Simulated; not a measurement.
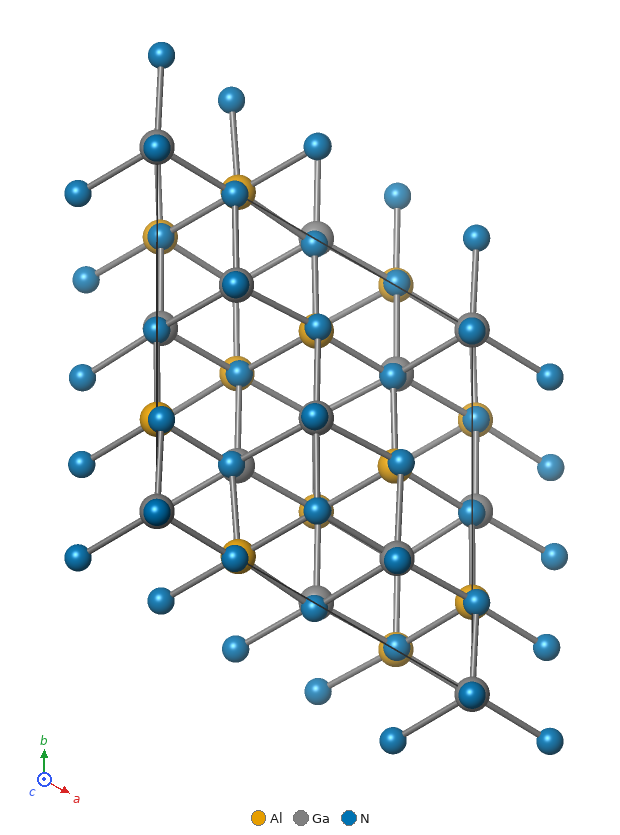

An orthographic ball-and-stick view of the structure, along the c axis. The parallelepiped is the simulation cell. Some neighbours outside the box are added.

The cell measures a = 7.751 Å, b = 7.751 Å, c = 7.751 Å, α = 109.37°, β = 109.37°, γ = 109.68°.

The composition is Al8Ga8N17.

Question: Describe the environment of the N atoms.

Answer: Two Al and two Ga in a distorted tetrahedral arrangement (about 1.9 to 2.0 Å to Al, 1.9 to 2.1 Å to Ga).

Question: How far does the bonding extend?

Answer: The bonds build a three-dimensional framework.

Source of the structure: a structure listed in the Materials Project, repeated into a supercell with a point defect put in. The atoms were relaxed in a fixed cell with DFT PBE, scalar-relativistic, plane waves, PAW.

Cost: the PBE relaxation behind this (33 atoms in its input) needed 69 s of wall time on 4 threads of Intel Xeon Platinum 8488C (Sapphire Rapids), with a peak memory of 1.4 GiB. The host was shared, so the time is rough. The program was a development build.
